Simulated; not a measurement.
## I: band-structure calculation

The run: band-structure calculation of I (I4/mmm, 1 atom in the cell). Method and program: DFT, PBEsol, PAW with the program's default frozen-core files, scalar-relativistic, no spin polarisation.

The structure derives from a Materials Project entry. It belongs to a series of runs on one base structure; here: functional pbesol, PAW files. Figures and captions count atoms from 1; the log counts them from 0 in places.

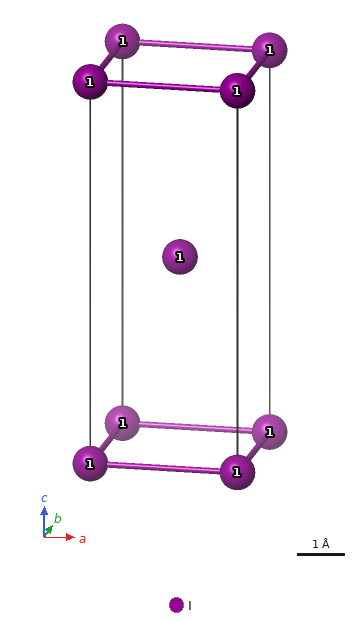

Fig. 1: The structure (ball-and-stick view of the cell 2 times as large as that of the calculation, set on its symmetry axes, seen slightly off an axis; atoms are numbered from 1 in the order of the input). Near neighbours in the crystal (not all of them lie inside the picture): I has 4 I at 3.23 Å.

**Results in brief**

| quantity | value |
| --- | --- |
| outcome | converged |
| space group (tolerance 0.01 Å) | I4/mmm (139) |
| electrons treated | 17 |
| free energy | −7432.1948 eV |
| Fermi energy | 4.671 eV |
| pressure | −1.41 GPa |
| field gradient V_zz (10²¹ V/m²) | I −81.36 |
| electronic character | metal |
| largest force (length of the vector) | under 0.001 eV/Å |
| hardware | 1 thread of Arm Neoverse V2, 24 GiB of memory available, shared host |
| wall time | 16 s |
| peak memory | 0.51 GiB |

**Notes**

The program warns: the field gradients leave out spin–orbit coupling. The cell holds an odd number of electrons but the run has no spin polarisation.

**Input file**
```yaml
crystal:
  lattice:
    - [-1.617456, 1.617456, 4.264808]
    - [1.617456, -1.617456, 4.264808]
    - [1.617456, 1.617456, -4.264808]
  atoms:
    - { symbol: I, position: [0.0, 0.0, 0.0] }
kpoints:
  mp_grid: { grid: [18, 18, 18] }
  band_path:
    path:
      - [0.0, 0.0, 0.0]
      - [0.0, 0.0, 0.5]
      - [0.25, 0.25, 0.25]
      - [0.0, 0.5, 0.0]
      - [0.0, 0.0, 0.0]
      - [0.5, 0.5, -0.5]
      - [0.2859588663, 0.7140411337, -0.2859588663]
      - [-0.2859588663, 0.2859588663, 0.2859588663]
      - [0.0, 0.0, 0.0]
    npoints: 5
scf:
  occupations: { method: fermi_dirac, width: 0.08 }
hamiltonian:
  xc: pbesol
  pseudopotentials: { kind: paw }
output:
  forces: true
  stress: true
  eigenvalues: true
  efg: { contact_densities: true }
```

Run as:
```bash
dft run input.yaml --threads 1 --pin off --max-ram 2048MiB --backend cpu --events-out ev --progress --plain --runs-dir out
```

**What the program printed**
```
basis.fft_grid_basis auto: the FFT boxes are laid along the combinations [[1, 0, 1], [0, 1, 1], [0, 0, 1]] of the cell's own vectors, 3.235, 3.235 and 4.840 Å long. The dense box has 24×24×36 points. Along the cell's own vectors, as sized, it would have 36×36×36, 2.25 times as many. Of the 16 symmetry operations that the crystal satisfies within crystal.symmetry.tolerance (time reversal apart; of a slab, those that keep its plane) the dense box along the cell's own vectors carries 16, and the one as laid loses 12 of those. basis.fft_grid_basis: typed keeps the cell's own vectors: state it where this run's energies or levels are differenced outside the engine with another run's, or held beside a run that keeps those vectors.
I: output.efg is read without spin–orbit coupling, which moves field gradients at and beside such atoms by some per cent and up to a factor of two; PAW files take it under magnetization.noncollinear and magnetization.spin_orbit
Engine: dft, aarch64-unknown-linux-gnu
Pseudopotentials: kind: paw
Pseudopotential: I, paw, valence charge 17, recommended cutoff 420 eV (normal), I.paw
Functional definition: PBEsol
  exchange = pbesol_x
  correlation = pbesol_c
Crystal: 1 atoms, lattice volume = 44.630 Å³
Basis set: ecut = 420 eV, 891 PW (Γ), FFT grids on a1+a3, a2+a3, a3, exchange–correlation on 48×48×72 points (8 copies of the dense FFT grid, shifted against one another)
Bands: 13, of which v1, the nominal top of the filled ones, is band 9 counted from 1 (8 counted from 0)
Symmetry: 16 space group operations
Space group: I4/mmm (ITA 139), of the structure as read, at distance tolerance 3.5e-5 Å
k-points: 480 of 5832
Non-local potential: I, projectors of the file, l = 0: 2, l = 1: 2, l = 2: 2, l = 3: 2
PAW form: soft (Blöchl's): semilocal exchange-correlation on the pseudo side does not see the compensation charge
PAW frozen core: I, regenerated for the run's functional, and the local potential with it (the file was generated under x = pbe(κ = 0.804, μ = 0.2195149727645171), c = pbe(β = 0.06672455060314922))
PAW one-centre angular grid: I, 590 points (default); XC on 64 Gauss nodes
Initial density: superposition of atomic densities (neutral atoms: chi_scale 0, normalization atom), corrected by the library's trained network
Initial wavefunctions: pseudopotential atomic-orbital guess
Functional: x = pbesol(κ = 0.804, μ = 0.12345679012345678), c = pbesol(β = 0.046)
SCF iter   1: F=—  HF=-7432.194974 eV  |F-HF|=—  |Δ(HF+E_count)|=         —  Δρ=1.26e-3  dr2=4.92e-4  ethr=1.77e-3  ⟨swp⟩=6.1  Hψ=41735  notcnv=0
preconditioner: auto → LDOS  [metal: Δε(μ)=0.019 eV  Ē_g=12.933 eV  σ=0.080 eV  W_gap=0.06  n_scr=10 (ndim 8)  ℏωp=14.7 eV  f_vac=0.192  D(μ)=0.62/eV (n_scr^D=2)  β→1.0]
SCF iter   2: F=—  HF=-7432.194803 eV  |F-HF|=—  |Δ(HF+E_count)|=   1.70e-4  Δρ=3.67e-4  dr2=7.49e-5  ethr=2.89e-6  ⟨swp⟩=2.1  Hψ=14824  notcnv=0
SCF iter   3: F=—  HF=-7432.194794 eV  |F-HF|=—  |Δ(HF+E_count)|=   9.60e-6  Δρ=1.72e-4  dr2=1.16e-5  ethr=4.41e-7  ⟨swp⟩=2.2  Hψ=10082  notcnv=0
SCF iter   4: F=—  HF=-7432.194788 eV  |F-HF|=—  |Δ(HF+E_count)|=   6.02e-6  Δρ=2.59e-5  dr2=2.93e-7  ethr=6.80e-8  ⟨swp⟩=2.0  Hψ=10128  notcnv=0
iter 5 did not close the SCF: its close was put off for the readings that it lacked (scf_convergence_deferred on its scf_iter line)
SCF iter   5: F=-7432.194788 eV  HF=-7432.194788 eV  |F-HF|=3.16e-8  |Δ(HF+E_count)|=   3.89e-8  Δρ=9.20e-6  dr2=2.76e-8  ethr=1.72e-9  ⟨swp⟩=2.0  Hψ=10144  notcnv=0
SCF iter   6: F=-7432.194788 eV  HF=-7432.194788 eV  |F-HF|=1.56e-9  |Δ(HF+E_count)|=   1.56e-8  Δρ=2.48e-6  dr2=2.04e-9  ethr=1.62e-10  ⟨swp⟩=3.6  Hψ=30314  notcnv=0
SCF 1 converged in 6 iterations: F = -7432.194788 eV  dr2 = 2.04e-9
  greatest PAW one-centre occupation: 0.999 electrons in one spin orbital (limit 2), on the I atom at site 0 (counted from 0), in its partial waves of l = 2
```

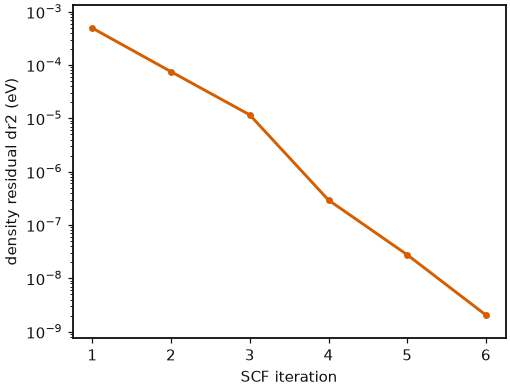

Fig. 2: Convergence of the self-consistent field: density residual dr2 against the SCF iteration. The residual falls at every step.

```
NSCF: frozen V_eff on 41 k-points
SCF converged after 6 iterations
Free energy (F): -7432.194788 eV
Harris-Foulkes:  -7432.194788 eV  (|F-HF|=1.56e-9)
Internal energy: -7432.182051 eV  (E = F + TS)
E sigma→0 (E₀):  -7432.188420 eV
Entropy (-TS):   -0.012736 eV (-12.736 meV/atom)
Fermi energy:    4.671206 eV
--- Per-component energies (eV) ---
  E_band       = -407.222455
  E_kinetic    = 188.364556
  E_local      = -2130.775517  (includes V_loc(G=0)·N_el)
  E_nonlocal   = -90.419549
  E_hartree    = 1083.288979
  E_xc         = -126.663397
  E_vxc        = -127.675850  (∫ρ·V_xc dr)
  E_paw        = -4734.424846  (= ΣΔE_a)
  E_vpaw       = -413.292258  (= ΣTr[D̂ρ^β])
  E_aug_tail   = 0.000018  (compensation charges beyond the density's cutoff)
  E_ewald      = -1621.964438
  E_core_change = 0.412142  (= ΣΔE_core)
  E_smearing   = -0.012736  (= −TS)
  E_closure    = -0.000000  (closes the sum)
  Σ components = -7432.194788   (vs F -7432.194788, Δ=0.00e0)
--- Forces (eV/Å), atoms counted from 1 ---
  atom   1  I      0.00000000     0.00000000     0.00000000
  max |Σ_I F_I| component: 7.89e-31 eV/Å
--- Stress (GPa, compression-positive) ---
       -1.862668       0.000000      -0.000000
        0.000000      -1.862668      -0.000000
        0.000000       0.000000      -0.503468
  P = ⅓ Tr σ = -1.4096 GPa (-14.096 kbar)
--- PAW observables at the nuclei: V_zz in 10²¹ V/m², potentials from the cell's mean, atoms counted from 1 ---
  atom   1  I  V_zz =   -81.357861   η = 0.0000   by run symmetry: allowed
            electrostatic potential = -8885.152888 V   contact ρ = 1601726.555286 e/Å³
--- Band table (eV; the first three rows and the last of 480) ---
  k-point 0: bands = ["-40.4851", "-40.4638", "-40.2623", "-40.2623", "-40.2043", "-9.0073", "2.4753", "5.5866", "5.5866", "8.8528", "12.1902", "12.6972", "17.0662"]
  k-point 1: bands = ["-40.4839", "-40.4641", "-40.2625", "-40.2625", "-40.2039", "-8.9465", "2.5265", "5.2935", "5.2999", "8.9714", "12.6219", "13.0961", "15.9141"]
  k-point 2: bands = ["-40.4806", "-40.4652", "-40.2630", "-40.2630", "-40.2027", "-8.7670", "2.6754", "4.5981", "4.6120", "9.2756", "13.7423", "14.1196", "14.7670"]
  k-point 479: bands = ["-40.4851", "-40.4638", "-40.2623", "-40.2623", "-40.2043", "-8.8846", "1.0604", "5.4803", "5.4803", "11.8692", "12.1203", "13.8941", "17.2779"]
```

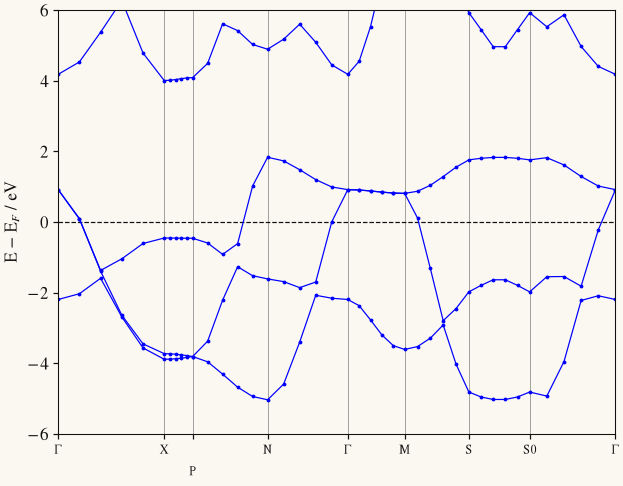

Fig. 3: Band structure along Γ–X–P–N–Γ–M–S–S0–Γ, with energies from the Fermi level. Bands cross the Fermi level: a metal at this level of theory.
